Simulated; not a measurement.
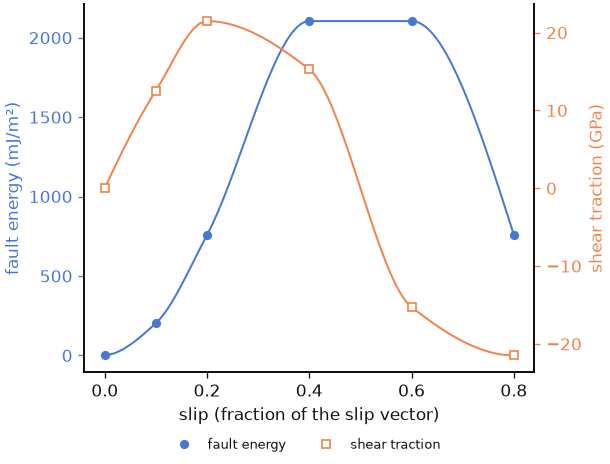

Caption: Fault energy and shear traction against slip for TiAl, space group Pm-3m (No. 221).

The points at slip 0.6 and 0.8 follow from computed ones by symmetry.

The highest fault energy among the points, a lower bound to the barrier to rigid slip along this vector, is 2100 mJ/m² at slip 0.4; no local minimum, hence no metastable fault, shows among the points. The shear traction goes from 0.00 GPa at slip 0.0 to −21.48 GPa at 0.8, not monotonically, with a high of 21.48 GPa at 0.2.

Computed with an electronic-structure code: rigid slide of a crystal across a plane by tilting cell vector c, one fault a cell, unrelaxed, by plane-wave density functional theory with PAW datasets, free energies less that of the undisturbed cell; scalar-relativistic. Level: r2SCAN, no spin polarisation.

| setting | value |
| --- | --- |
| wave cutoff | 500 eV |
| k mesh | 19×13×7 |
| occupations | Gaussian |
| smearing width | 0.15 eV |
| k shift | (0, 0, 0) (mesh steps) |
| start | relaxed |
| height of the cut | 0 (fraction of cell vector c) |
| slip vector | (1, 0) (multiples of cell vectors a and b) |

Structure:
```yaml
crystal:
  lattice:
    - [0.00000, 0.00000, -3.17135]
    - [-3.17135, 3.17135, 0.00000]
    - [6.34269, 6.34269, 0.00000]
  atoms:
    - { symbol: Ti, position: [0.00000, 0.00000, 0.87500] }
    - { symbol: Ti, position: [0.00000, 0.50000, 0.12500] }
    - { symbol: Ti, position: [0.00000, 0.00000, 0.37500] }
    - { symbol: Ti, position: [0.00000, 0.50000, 0.62500] }
    - { symbol: Al, position: [0.50000, 0.00000, 0.12500] }
    - { symbol: Al, position: [0.50000, 0.50000, 0.37500] }
    - { symbol: Al, position: [0.50000, 0.00000, 0.62500] }
    - { symbol: Al, position: [0.50000, 0.50000, 0.87500] }
```

Run times: 4 of the runs behind this (r2SCAN single point; inputs of 8 atoms) needed 80 s to 4 min of wall time each, on 2 threads of Intel Xeon Platinum 8259CL (Skylake/Cascade Lake). Launch command: `dft run input.yaml --threads 2 --pin off --max-ram 5120MiB --backend cpu --events-out ev --progress --plain --runs-dir out`. The hosts were shared, so the times are rough. The program was a development build.
